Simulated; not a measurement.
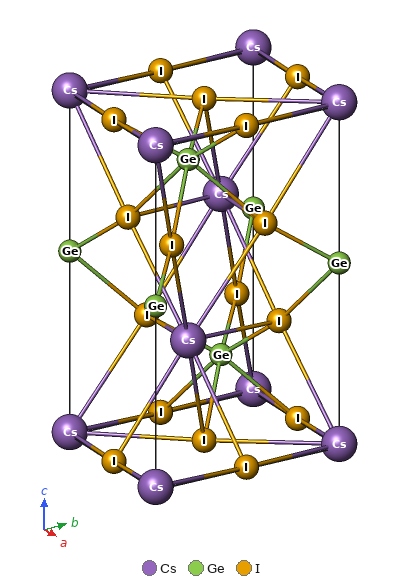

Structure drawing (ball-and-stick), viewed slightly off an axis. The conventional unit cell is drawn as a box.

Lattice parameters: a = 8.358 Å, b = 8.358 Å, c = 10.610 Å, α = 90.00°, β = 90.00°, γ = 120.00°.

The composition is CsGeI$_{3}$.

> Give the crystal system and centring.

Rhombohedral (trigonal R) lattice; the crystal system is trigonal.

> Identify the space group.

R3m (No. 160), with Cs on 3a, Ge on 3a and I on 9b.

> What does the coordination shell of Ge look like?

Six I in a distorted octahedral arrangement at about 2.8 to 3.3 Å.

> Describe the bonded network.

The bonds build a three-dimensional framework.

Its origin is a measured structure from the Crystallography Open Database. Earlier steps of the study may have refined or changed the cell and positions. It went into a calculation with the program.

The LDA single point behind this (5 atoms in its input) took 26 s on one thread (processor not recorded). The program was a development build.
